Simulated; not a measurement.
# Geometry relaxation, with input and output: Si₅₃PC (part 1 of 5)

The run: geometry relaxation of Si₅₃PC (defect cell, 55 atoms in the cell). Method and program: DFT PBE, scalar-relativistic, plane waves, PAW, spin-polarised.

The structure derives from an entry of the Crystallography Open Database. Figures and captions count atoms from 1; the log counts them from 0 in places.

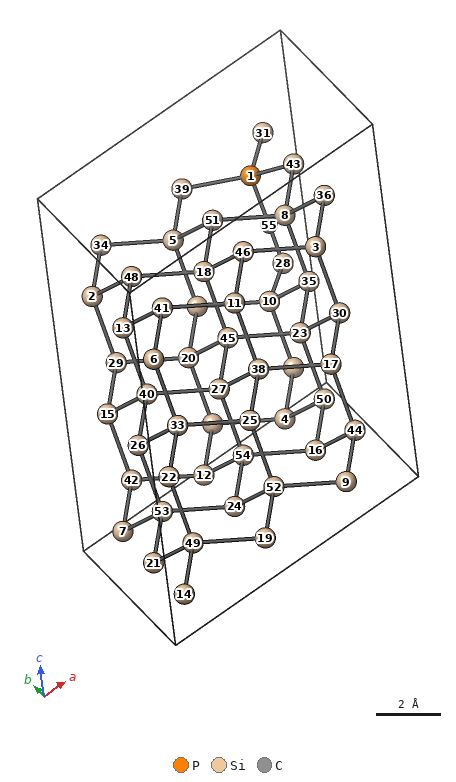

The input geometry (ball-and-stick view of the cell of the calculation, seen slightly off an axis; atoms are numbered from 1 in the order of the input). Near neighbours in the crystal (not all of them lie inside the picture): P has 1 C at 1.76 Å and 3 Si at 2.27 to 2.32 Å; Si has 4 Si at 2.26 to 2.37 Å; Si has 1 C at 1.37 Å and 3 Si at 2.26 Å; Si has 1 P at 2.27 to 2.32 Å and 3 Si at 2.37 Å; C has 1 P at 1.76 Å and 1 Si at 1.37 Å.

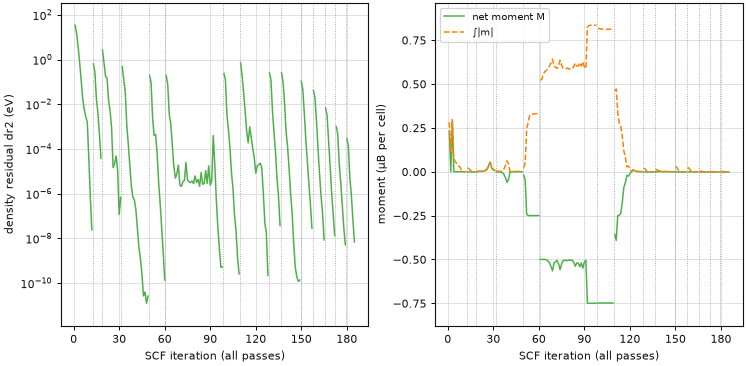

Convergence of the self-consistent field: density residual dr2 and magnetic moment against the SCF iteration. The dotted lines part the SCF passes of the relaxation: geometry steps, rejected trials and re-solves on a re-selected basis. The 15 passes take 6 to 38 iterations each, 185 in all. The net moment goes from 0.2 to 0.0 μB per cell, with excursions between −0.8 and 0.3 on the way, and ∫|m| falls to zero.

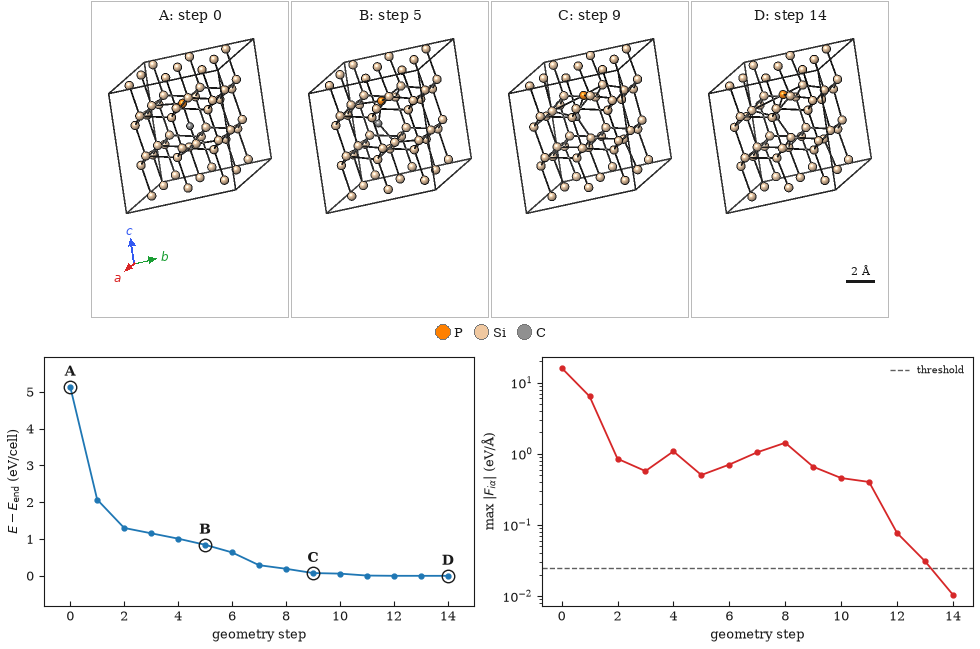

Frames of the relaxation (ball-and-stick view of the cell of the calculation (origin shifted), seen slightly off an axis) above the curves, on which the letters mark them (the first geometry is step 0 here and step 1 in the log).

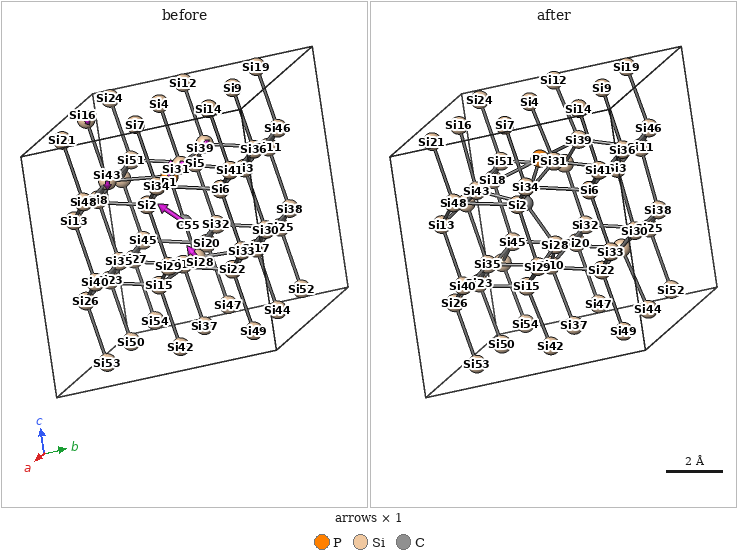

Before (left) and after (right) the relaxation, at one scale (ball-and-stick view of the cell of the calculation (origin shifted), seen slightly off an axis). The pink arrows give the displacements, at true length. Over 14 geometry steps the energy falls by 5.140 eV per cell of the calculation. Largest force component: 16 eV/Å at the start, 0.01 eV/Å at the end. C55 moves most: 1.21 Å. By element the largest moves are C 1.21 Å, P 0.65 Å, Si 0.60 Å. The lattice vectors keep their values. Among the contacts that change: Si43–C55 3.176 → 1.857 Å, Si28–C55 1.374 → 1.846 Å, P1–Si43 2.322 → 2.670 Å, Si17–Si28 2.255 → 2.457 Å. New near contacts form: Si43–C55 (3.18 → 1.86 Å). Among the angles that change: Si43–P1–C55 101.3° → 43.8°, P1–C55–Si28 178.9° → 126.2°, Si17–Si28–C55 98.0° → 126.4°. (Atoms are counted from 1 in the order of the input.)

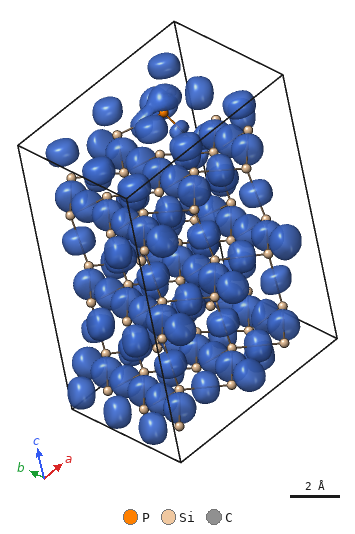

Isosurface of the ELF at 0.8 (blue), seen slightly off an axis. Core shells and regions of very low density are left out. Sticks mark near contacts. The outline is the calculation cell. Profiles from the grid: P–C (1.75 Å): the ELF peaks at about 0.90 between the atoms (a covalent bond). The plotted fields are those of the smooth pseudo-waves, so they aren't physical inside the PAW spheres.

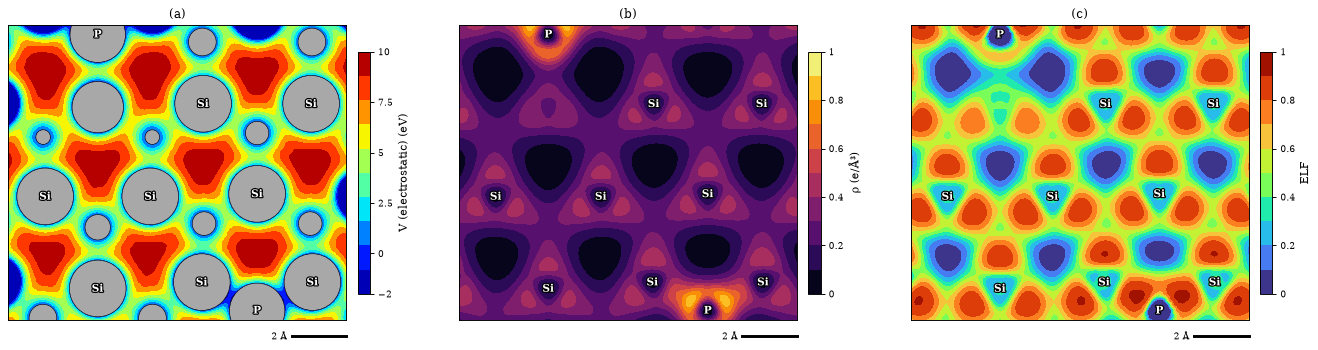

(a) electrostatic potential energy of an electron; (b) valence electron density; (c) electron localisation function on the (001) plane of the calculation cell. Grey discs, where drawn, cover atomic cores. The section cuts through P and Si sites. Away from the nuclei the density in this plane falls to 0.02 e/Å³ at its lowest. Outside the cores the potential energy rises away from the atoms and is highest about 2.3 Å from the nearest atoms; outside the discs it spans about 11 eV, and its zero is arbitrary.

These pictures come from the run below.

### Input
```yaml
crystal:
  lattice:
    - [-8.2045149714, 8.2045149714, 0.0]
    - [-8.2045149714, 0.0, 8.2045149714]
    - [0.0, 8.2045149714, 8.2045149714]
  atoms:
    - { symbol: P, position: [0.7381932244, 0.7432848062, 0.7805913757], spin: 0.5 }
    - { symbol: Si, position: [0.0833333333, 0.75, 0.75] }
    - { symbol: Si, position: [0.75, 0.0833333333, 0.75] }
    - { symbol: Si, position: [0.75, 0.75, 0.0833333333] }
    - { symbol: Si, position: [0.4166666667, 0.75, 0.75] }
    - { symbol: Si, position: [0.0833333333, 0.0833333333, 0.75] }
    - { symbol: Si, position: [0.0833333333, 0.75, 0.0833333333] }
    - { symbol: Si, position: [0.75, 0.4166666667, 0.75] }
    - { symbol: Si, position: [0.75, 0.0833333333, 0.0833333333] }
    - { symbol: Si, position: [0.75, 0.75, 0.4166666667] }
    - { symbol: Si, position: [0.4166666667, 0.0833333333, 0.75] }
    - { symbol: Si, position: [0.4166666667, 0.75, 0.0833333333] }
    - { symbol: Si, position: [0.0833333333, 0.4166666667, 0.75] }
    - { symbol: Si, position: [0.0833333333, 0.0833333333, 0.0833333333] }
    - { symbol: Si, position: [0.0833333333, 0.75, 0.4166666667] }
    - { symbol: Si, position: [0.75, 0.4166666667, 0.0833333333] }
    - { symbol: Si, position: [0.75, 0.0833333333, 0.4166666667] }
    - { symbol: Si, position: [0.4166666667, 0.4166666667, 0.75] }
    - { symbol: Si, position: [0.4166666667, 0.0833333333, 0.0833333333] }
    - { symbol: Si, position: [0.4166666667, 0.75, 0.4166666667] }
    - { symbol: Si, position: [0.0833333333, 0.4166666667, 0.0833333333] }
    - { symbol: Si, position: [0.0833333333, 0.0833333333, 0.4166666667] }
    - { symbol: Si, position: [0.75, 0.4166666667, 0.4166666667] }
    - { symbol: Si, position: [0.4166666667, 0.4166666667, 0.0833333333] }
    - { symbol: Si, position: [0.4166666667, 0.0833333333, 0.4166666667] }
    - { symbol: Si, position: [0.0833333333, 0.4166666667, 0.4166666667] }
    - { symbol: Si, position: [0.4166666667, 0.4166666667, 0.4166666667] }
    - { symbol: Si, position: [0.85, 0.85, 0.45] }
    - { symbol: Si, position: [0.1666666667, 0.8333333333, 0.5] }
    - { symbol: Si, position: [0.8333333333, 0.1666666667, 0.5] }
    - { symbol: Si, position: [0.8333333333, 0.8333333333, 0.8333333333] }
    - { symbol: Si, position: [0.5, 0.8333333333, 0.5] }
    - { symbol: Si, position: [0.1666666667, 0.1666666667, 0.5] }
    - { symbol: Si, position: [0.1666666667, 0.8333333333, 0.8333333333] }
    - { symbol: Si, position: [0.8333333333, 0.5, 0.5] }
    - { symbol: Si, position: [0.8333333333, 0.1666666667, 0.8333333333] }
    - { symbol: Si, position: [0.8333333333, 0.8333333333, 0.1666666667] }
    - { symbol: Si, position: [0.5, 0.1666666667, 0.5] }
    - { symbol: Si, position: [0.5, 0.8333333333, 0.8333333333] }
    - { symbol: Si, position: [0.1666666667, 0.5, 0.5] }
    - { symbol: Si, position: [0.1666666667, 0.1666666667, 0.8333333333] }
    - { symbol: Si, position: [0.1666666667, 0.8333333333, 0.1666666667] }
    - { symbol: Si, position: [0.8333333333, 0.5, 0.8333333333] }
    - { symbol: Si, position: [0.8333333333, 0.1666666667, 0.1666666667] }
    - { symbol: Si, position: [0.5, 0.5, 0.5] }
    - { symbol: Si, position: [0.5, 0.1666666667, 0.8333333333] }
    - { symbol: Si, position: [0.5, 0.8333333333, 0.1666666667] }
    - { symbol: Si, position: [0.1666666667, 0.5, 0.8333333333] }
    - { symbol: Si, position: [0.1666666667, 0.1666666667, 0.1666666667] }
    - { symbol: Si, position: [0.8333333333, 0.5, 0.1666666667] }
    - { symbol: Si, position: [0.5, 0.5, 0.8333333333] }
    - { symbol: Si, position: [0.5, 0.1666666667, 0.1666666667] }
    - { symbol: Si, position: [0.1666666667, 0.5, 0.1666666667] }
    - { symbol: Si, position: [0.5, 0.5, 0.1666666667] }
    - { symbol: C, position: [0.8016666667, 0.8016666667, 0.595] }
  host:
    lattice:
      - [0.0, 2.7348383238, 2.7348383238]
      - [2.7348383238, 0.0, 2.7348383238]
      - [2.7348383238, 2.7348383238, 0.0]
    atoms:
      - { symbol: Si, position: [0.75, 0.75, 0.75] }
      - { symbol: Si, position: [0.5, 0.5, 0.5] }
basis:
  ecutwfc: 420
  xc_grid: 2
kpoints:
  mp_grid: { grid: [2, 2, 2], shift: [0.0, 0.0, 0.0] }
hamiltonian:
  xc: pbe
scf:
  occupations: { method: gaussian, width: 0.01 }
output:
  forces: true
  stress: false
  eigenvalues: true
  populations: true
  charged_corrections:
    defect_position: [0.75, 0.75, 0.75]
    epsilon: [[12.9813, 0.0, 0.0], [0.0, 12.9813, 0.0], [0.0, 0.0, 12.9813]]
  write_density: true
  write_potential: true
  elf: true
  volumetric_format: npy
magnetization:
  spin_polarized: true
relax:
  adjacent_minimum: "off"
  f_tol: 0.025
  max_steps: 60
```

Launched with:
```bash
dft run input.yaml --threads 8 --pin off --max-ram 22528MiB --backend cpu --events-out ev --progress --plain --runs-dir out
```

### What the program printed
```
Engine: dft, x86_64-unknown-linux-gnu
Pseudopotentials: kind: paw
Pseudopotential: P, paw, valence charge 5, recommended cutoff 420 eV (normal), P.paw
Pseudopotential: Si, paw, valence charge 4, recommended cutoff 420 eV (normal), Si.paw
Pseudopotential: C, paw, valence charge 4, recommended cutoff 420 eV (normal), C.paw
Functional definition: PBE
  parameter kappa = 0.804
  parameter beta = 0.06672455060314922
  exchange = pbe_x(kappa = kappa, mu = beta*pi^2/3)
  correlation = pbe_c(beta = beta)
Crystal: 55 atoms, lattice volume = 1104.559 Å³
Basis set: ecut = 420 eV, 21595 PW (Γ), exchange–correlation on 160×160×160 points (8 copies of the dense FFT grid, shifted against one another)
Bands: 166, of which v1, the nominal top of the filled ones, is band 111 counted from 1 (110 counted from 0)
Symmetry: 1 space group operations
Space group: P1 (ITA 1), of the structure as read, at distance tolerance 1.0e-4 Å
Magnetic group: BNS 1.1 (UNI 1), of the structure as read, at distance tolerance 1.0e-4 Å
k-points: 8
Non-local potential: P, projectors of the file, l = 0: 2, l = 1: 2, l = 2: 2
Non-local potential: Si, projectors of the file, l = 0: 2, l = 1: 2, l = 2: 2
Non-local potential: C, projectors of the file, l = 0: 2, l = 1: 2, l = 2: 1
PAW form: soft (Blöchl's): semilocal exchange-correlation on the pseudo side does not see the compensation charge
PAW one-centre angular grid: P, 110 points (default); XC on 64 Gauss nodes
PAW one-centre angular grid: Si, 110 points (default); XC on 64 Gauss nodes
PAW one-centre angular grid: C, 110 points (default); XC on 64 Gauss nodes
Initial density: superposition of atomic densities (chi_scale 0.1, normalization cell, long waves kept (reshape's long-wave potential 0.17 eV rms))
Starting moments: Σ|m| = 0.5 μB on 1 of 55 sites
Initial wavefunctions: pseudopotential atomic-orbital guess
Functional: x = pbe(κ = 0.804, μ = 0.2195149727645171), c = pbe(β = 0.06672455060314922)
```

The PBE relaxation behind this (55 atoms in its input) took 18 min of wall time on 8 threads of Intel Xeon Platinum 8375C (Ice Lake), with a peak memory of 11 GiB. The machine was shared, and the program was a development build.
